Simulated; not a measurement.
System: rutile-type SiO₂, space group P4_2/mnm, 6 atoms in the cell. The cell is scaled at fixed shape and fractional positions. At 7.77 Å³/atom, a = 4.180 Å, c = 2.668 Å (tetragonal axes). Computed with an electronic-structure code: PBE, all-electron LAPW, no spin polarisation, no spin-orbit coupling, 6×6×9 k mesh, Fermi-Dirac smearing of 0.03 eV.

At 7.77 Å³/atom the lowest conduction level lies 5.64 eV (Γ) above the valence top at Γ.

Q: How does this level move from 7.30 Å³/atom to 8.24 Å³/atom?

A: Γ falls by 2.15 eV. A straight line against ln V has a slope of −18.0 eV at Γ.

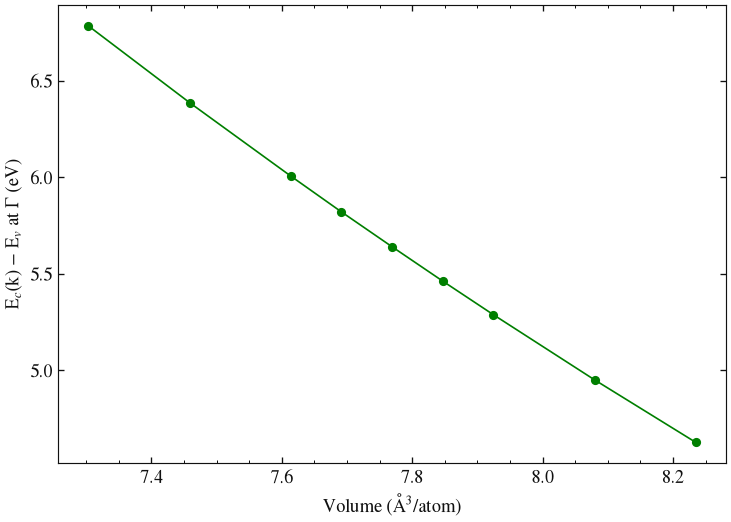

Lowest conduction level at Γ, counted from the valence-band top at Γ.

| volume | Γ (eV) | pressure (GPa) |
| --- | --- | --- |
| 7.30 Å³/atom | 6.78 | 34.9 |
| 7.46 Å³/atom | 6.39 | 26.0 |
| 7.61 Å³/atom | 6.01 | 18.0 |
| 7.69 Å³/atom | 5.82 | 14.3 |
| 7.77 Å³/atom | 5.64 | 10.8 |
| 7.85 Å³/atom | 5.46 | 7.5 |
| 7.92 Å³/atom | 5.29 | 4.3 |
| 8.08 Å³/atom | 4.95 | −1.6 |
| 8.24 Å³/atom | 4.63 | −7.0 |

LDA, GGA and most meta-GGA functionals understate gaps. The usual form of SiO2 is α-quartz. A mesh with an odd division misses points of the zone boundary, where a smaller gap can lie.

Timing: 9 timed runs behind this (inputs of 6 atoms) took 23 to 40 s of wall time each (median 32 s), on 2 threads of Arm Neoverse V1 or Intel Xeon Platinum 8488C (Sapphire Rapids), where recorded. Some hosts were shared, so the times are rough. The program was a development build.
